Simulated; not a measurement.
**TiSi₂: density, localisation and related maps**

The calculation's input:

```
crystal:
  lattice:
    - [1.7585247991, -6.674123944, 0.0]
    - [1.7585247991, 6.674123944, 0.0]
    - [0.0, 0.0, 3.5556151821]
  atoms:
    - { symbol: Ti, position: [0.847709032, 0.052674516, 0.75] }
    - { symbol: Ti, position: [0.152290968, 0.947325484, 0.25] }
    - { symbol: Si, position: [0.6132980495, 0.4933254113, 0.75] }
    - { symbol: Si, position: [0.3867019505, 0.5066745887, 0.25] }
    - { symbol: Si, position: [0.2427053932, 0.7432657874, 0.75] }
    - { symbol: Si, position: [0.7572946068, 0.2567342126, 0.25] }
basis:
  ecutwfc: 420
kpoints:
  mp_grid: { grid: [14, 14, 14] }
hamiltonian:
  xc: pbesol
scf:
  occupations: { method: gaussian, width: 0.15 }
output:
  forces: true
  stress: true
  eigenvalues: true
  write_density: true
  write_potential: true
  elf: true
  volumetric_format: npy
```

Command:

```sh
dft run input.yaml --threads 2 --pin off --max-ram 5120MiB --backend cpu --events-out ev --progress --plain --runs-dir out
```

Below, planes, directions and counts refer to the conventional cell (a = 3.52 Å, b = 3.56 Å, c = 6.90 Å, α = 90.00°, β = 104.76°, γ = 90.00°).

Space group P2₁/m; a cell that goes back to a database of computed crystals (as listed there, or changed since), not necessarily the ambient phase; not relaxed (largest force 1.3 eV/Å); computed without spin polarisation.

Method: DFT PBEsol, scalar-relativistic, plane waves, PAW.

In a PAW calculation such maps are meaningful between the atoms, not at the nuclei.

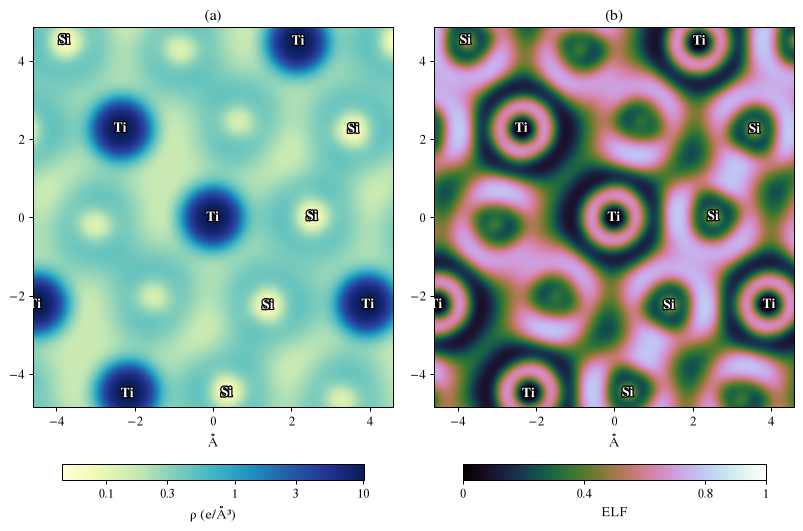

Figure 1. (a) valence pseudo-density; (b) electron localisation function on the (111) plane of the conventional cell.

**Read the bonding off the picture.**

The section cuts through Ti and Si sites.
Atoms just off the plane (Si, 0.3 Å away) can leave unmarked features too.
Ti–Si (2.55 Å): ρ is about 0.36 e/Å³ halfway; the ELF peaks at about 0.80 in the valence shell of Si, 0.9 Å from its nucleus, and is about 0.50 at the midpoint.
Si–Si (2.47 Å): the density is about 0.42 e/Å³ at the midpoint; the ELF peaks at about 0.80 between the atoms.
Si–Si (2.54 Å): ρ at the midpoint is about 0.38 e/Å³; the ELF peaks at about 0.75 between the atoms.
Ti–Si (2.66 Å): the density is about 0.29 e/Å³ at the midpoint; the ELF peaks at about 0.75 in the valence shell of Si, 0.9 Å from its nucleus, and is about 0.40 at the midpoint.
Between the atoms the lowest density in this plane is 0.16 e/Å³.
The features right at Ti lie inside the PAW spheres, where the map follows smoothed inner orbitals and isn't to be read closely.

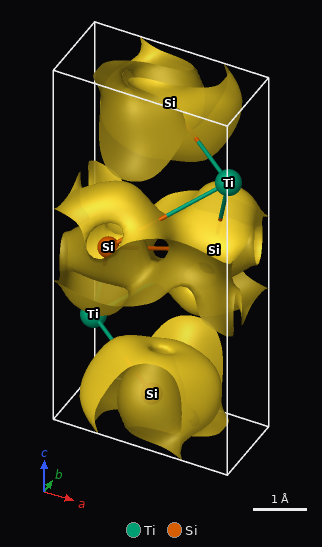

Figure 2. Isosurface of the electron localisation function at 0.6 (yellow), seen slightly off an axis. Only the valence region is drawn (cores and ρ < 0.01 e/Å³ removed). Sticks mark near contacts.

**Identify the bonds, lone pairs and shells in this picture.**

At this value the surface marks out channels that run through the cell in one direction and sheets that run through the cell in two directions, counted in one cell of 6 atoms. Regions shared between cells count once. Profiles from the grid: Si–Si (2.42 Å): the ELF peaks at about 0.70 between the atoms.

**Does the calculation make it a metal, or give it a gap?**

It is metallic or semimetallic at this level of theory: no gap opens.

The PBEsol single point behind this (6 atoms in its input) took 29 s (wall time) on 2 threads of Intel Xeon 6975P-C (Granite Rapids), with a peak memory of 1.4 GiB. The host was shared, so the time is rough. The program was a development build.
